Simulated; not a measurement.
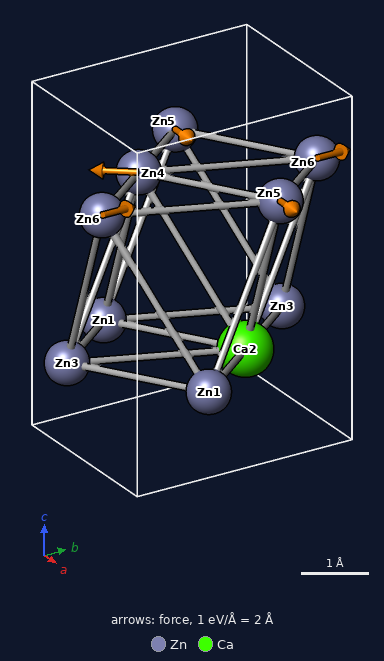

Starting geometry of solid CaZn5 (set up in P-62m) with the computed forces as orange arrows. Style: ball-and-stick. Shown: the cell of the calculation, slightly off an axis.

Case: 1 of 6 Zn sites taken by Ca, cell and atoms relaxed.

The calculation used DFT PBE, scalar-relativistic, plane waves, PAW.

Input
```yaml
crystal:
  lattice:
    - [4.2652290716, -2.4625311526, 0.0]
    - [0.0, 4.9250623053, 0.0]
    - [0.0, 0.0, 5.3314157019]
  atoms:
    - { symbol: Zn, position: [0.0, 0.3333333333, 0.25] }
    - { symbol: Ca, position: [0.6666666667, 0.6666666667, 0.25] }
    - { symbol: Zn, position: [0.3333333333, 1.0, 0.25] }
    - { symbol: Zn, position: [0.3333333333, 0.3333333333, 0.75] }
    - { symbol: Zn, position: [0.0, 0.6666666667, 0.75] }
    - { symbol: Zn, position: [0.6666666667, 1.0, 0.75] }
basis:
  ecutwfc: 420
kpoints:
  mp_grid: { grid: [6, 6, 6] }
hamiltonian:
  xc: pbe
scf:
  occupations: { method: gaussian, width: 0.1 }
output:
  forces: true
  stress: true
  eigenvalues: true
relax:
  adjacent_minimum: "off"
  f_tol: 0.015
  max_steps: 60
  cell: { stress_tol: 0.15 }
```

Command:
```bash
dft run input.yaml --threads 1 --pin off --max-ram 2560MiB --backend cpu --events-out ev --progress --plain --runs-dir out
```

> What follows when this structure is relaxed?

It isn't relaxed: the largest force vector, on Zn atoms, is 0.39 eV/Å. The atoms end up moving mostly along the starting forces (cosine between the two patterns 1.00). The largest moves relative to the cell, 0.90 Å, are those of Zn4, Zn5 and Zn6. Zn4 goes along [−1 −1 0]. Ca stays in place. The volume changes by −4.9 %, with a = b 4.925 → 5.382 Å (+9.3 %), c 5.331 → 4.244 Å (−20.4 %). Some distances before and after: Zn4–Zn5 2.843 → 4.661 Å, Ca2–Zn4 4.229 → 3.427 Å, Zn1–Zn4 3.131 → 2.630 Å, Ca2–Zn4 (another image) 3.131 → 3.427 Å. Among the angles between lasting bonds that change: Zn5–Zn4–Zn6 60.0° → 120.0°, Zn5–Zn4–Zn6 180.0° → 120.0°, Zn5–Zn4–Zn5 120.0° → 180.0°. The space group (tolerance 0.01 Å) goes from P-62m (No. 189) to P6/mmm (No. 191). After 8 accepted moves (10 points after the start) the energy has fallen by 227 meV per atom. The largest force component goes from 0.39 to under 0.0001 eV/Å. The pressure goes from −0.22 to 0.01 GPa. The SCF was repeated twice at an unchanged geometry on a basis and grid sized afresh for the cell, which shifted the energy by 0.7 meV per atom at most.

The PBE cell relaxation behind this (6 atoms in its input) took 3.4 min of wall time on one thread of AMD EPYC 7R43 (Zen 3), with a peak memory of 0.47 GiB. The host was shared with other jobs. The program was a development build.
